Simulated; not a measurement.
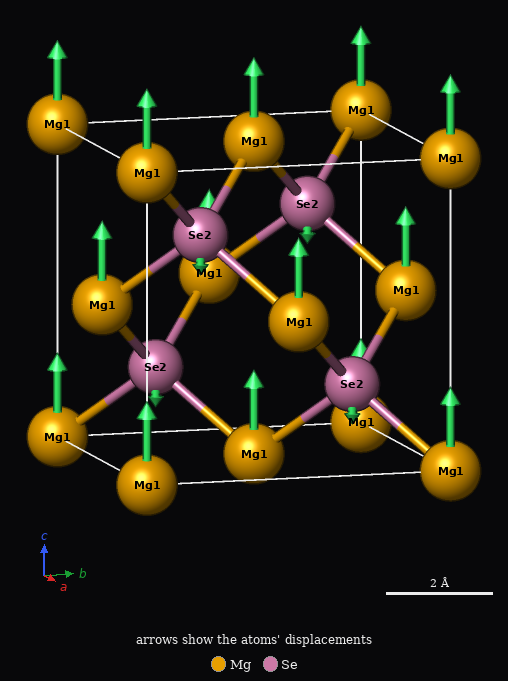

The lowest optical mode of solid MgSe, space group F-43m (No. 216), at the zone centre. The green arrows give the relative displacements of the atoms. A ball-and-stick model of the conventional cell (4 times the calculation's cell), seen slightly off an axis. Lengths and directions refer to the drawn axes.

The calculation used DFT PBE, scalar-relativistic, plane waves, PAW. Settings: plane-wave cutoff 420 eV; k-point mesh 8 × 8 × 8; occupations fixed; no spin polarisation.

Frequencies are those without the non-analytic (LO–TO) term.

### Is this crystal at a minimum with respect to the drawn distortion?

Yes: this softest mode has a real frequency, and so have all others here. That speaks for this wave vector alone: the rest of the zone isn't judged here. This is the T₂ mode (triply degenerate; one member of the set is drawn) at 261 cm⁻¹, the only optical level, infrared- and Raman-active by symmetry. The Mg sublattice moves against the Se sublattice, along c; the kinetic energy is shared as Mg 76 %, Se 24 %. Its infrared intensity is 14 (D/Å)²/amu for the set. The value is the transverse one; the longitudinal partner lies at 327 cm⁻¹.

Cost: the PBE phonon run behind this took 4.8 min of wall time on one thread of AMD EPYC 9B14 (Zen 4), with a peak memory of 1.3 GiB. The command was `dft run input.yaml --threads 1 --pin off --max-ram 2560MiB --backend cpu --events-out ev --progress --plain --runs-dir out`. The host was shared, and the program was a development build.
